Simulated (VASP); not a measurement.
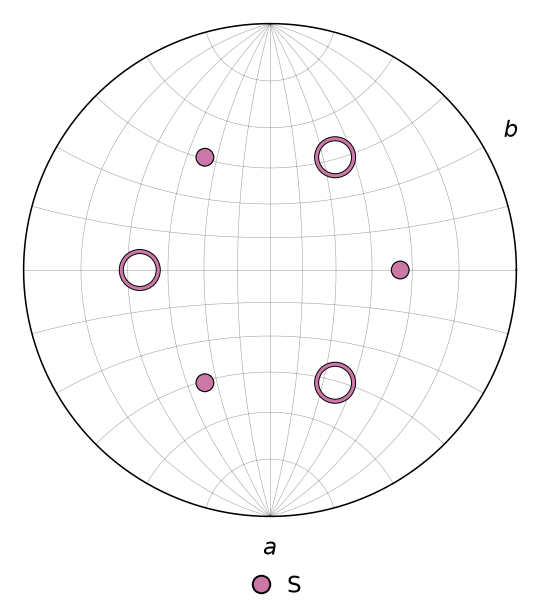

For SnS₂, the geometry relaxed with VASP, VASP Kohn-Sham DFT of a periodic cell, BLYP with D3, VASP PAW PBE potentials, hard: directions from one tin atom at (0, 0, 0) to its bonded neighbours, in stereographic projection down c (filled: above the plane of the page or in it, open: below). The drawing is computed from the coordinates (standard cell, symmetry found to 0.002 Å).

Neighbours are counted up to 2.98 Å for S.

```
Sn S
1.0
     3.76340    0.00000    0.00000
    -1.88170    3.25920    0.00000
     0.00000    0.00000    5.88639
Sn S
1 2
Direct
  0.00000 0.00000 0.00000
  0.66667 0.33333 0.74828
  0.33333 0.66667 0.25172
```

Q: How many neighbours are there, and at what angles?

A: 6: 6 S at 2.63 Å. Angles between bonds: 89° (6×), 91° (6×), 180° (3×).

Q: What is the site's symmetry in the crystal?

A: Point group -3m (D3d), order 12: one threefold axis, three twofold axes, three mirror planes, an inversion centre. In No. 164, P-3m1 this is Wyckoff position 1a.

Timing: the BLYP+D3 cell relaxation behind this (3 atoms in its input) needed 14 min (wall time) on one MPI rank of Intel Xeon Platinum 8488C (Sapphire Rapids). The host was shared with other jobs, which can slow a run.
